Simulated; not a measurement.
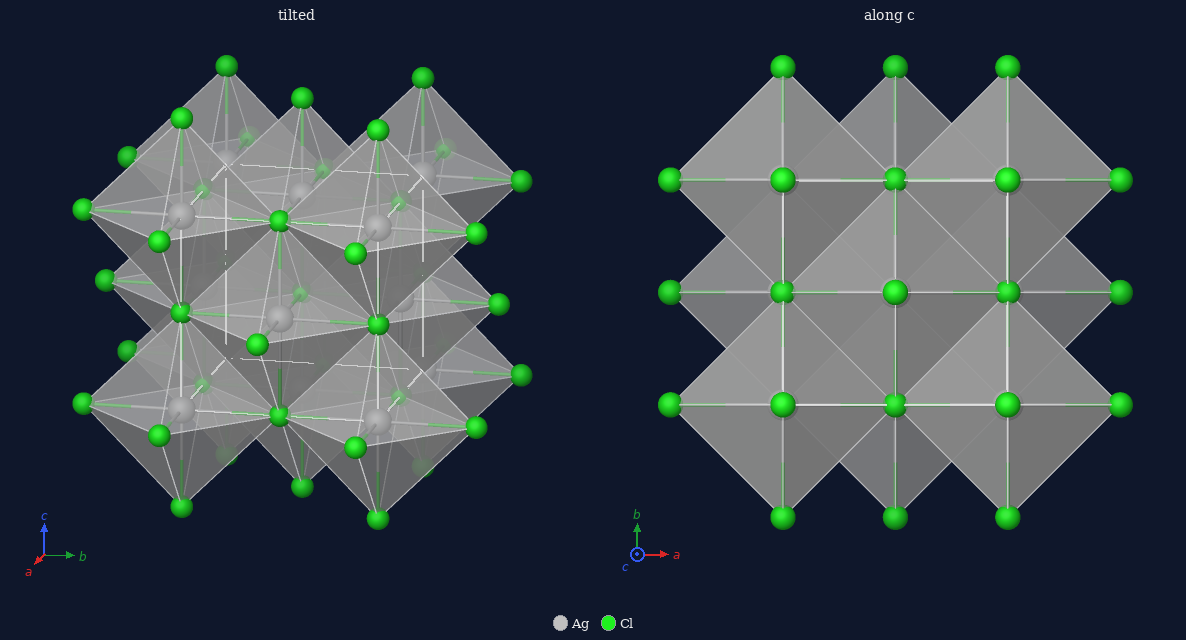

The figure gives a polyhedral picture of the atoms, viewed slightly off an axis and along the c axis. One conventional unit cell is outlined, and atoms on its boundary appear in each equivalent place. A few atoms beyond the faces are included.

AgCl, rock salt (NaCl type), space group Fm-3m (No. 225), a = 5.546 Å, b = 5.546 Å, c = 5.546 Å, α = 90.00°, β = 90.00°, γ = 90.00°. The structure was taken from a structure as deposited in the Crystallography Open Database. Earlier steps of the study may have refined or changed the cell and positions. A calculation with the program used it as input.

This one geometry was computed with an electronic-structure code (DFT, plane waves, PAW) at six levels of theory: LDA, r2SCANh, PBE with spin-orbit coupling, dielectric-dependent PBE0 (fraction 1/eps_inf of PBE), PBE and PBE0. It was relaxed beforehand with r2SCAN.

**Which level gives the highest pressure at this volume, and what does that say about its equilibrium volume?**

Highest: PBE with spin-orbit coupling (1.6 GPa), dielectric-dependent PBE0 (fraction 1/eps_inf of PBE) (1.3 GPa), PBE (1.6 GPa) and PBE0 (1.3 GPa), which points to the largest equilibrium volume. Lowest, with the smallest volume: LDA (-5.6 GPa). Levels within 0.5 GPa of each other can't be told apart.

**How does the band gap change with the level of theory?**

LDA: a gap of 0.61 eV, indirect; PBE with spin-orbit coupling: a gap of 0.87 eV, indirect; PBE: a gap of 0.91 eV, indirect; r2SCANh: a gap of 2.27 eV, indirect; dielectric-dependent PBE0 (fraction 1/eps_inf of PBE): a gap of 2.62 eV, indirect; PBE0: a gap of 3.11 eV, indirect.

**Collect the results in a table.**

| level | cutoff (eV) | k-mesh of the run's cell | gap (eV) | pressure (GPa) |
| --- | --- | --- | --- | --- |
| LDA | 420 | 8×8×8 | 0.61 | -5.6 |
| r2SCANh | 500 | 6×6×6 | 2.27 | 0.1 |
| PBE with spin-orbit coupling | 420 | 8×8×8 | 0.87 | 1.6 |
| dielectric-dependent PBE0 (fraction 1/eps_inf of PBE) | 420 | 6×6×6 | 2.62 | 1.3 |
| PBE | 420 | 8×8×8 | 0.91 | 1.6 |
| PBE0 | 420 | 6×6×6 | 3.11 | 1.3 |

Gaps are taken on the k-mesh, the band path or extra points of each run.

Cost: 6 timed runs behind this (inputs of 2 atoms) took 0.63 to 37 s of wall time each (median 16 s), on 2 threads (processor not recorded). Among them: LDA single point, 0.63 s; PBE band structure, 0.77 s; PBE0 single point, 29 s; r2SCANh single point, 33 s. Launch command: `dft run input.yaml --threads 2 --pin off --max-ram 2211MiB --backend cpu --events-out ev --progress --plain --runs-dir out`. This isn't a like-for-like benchmark. The program was a development build.
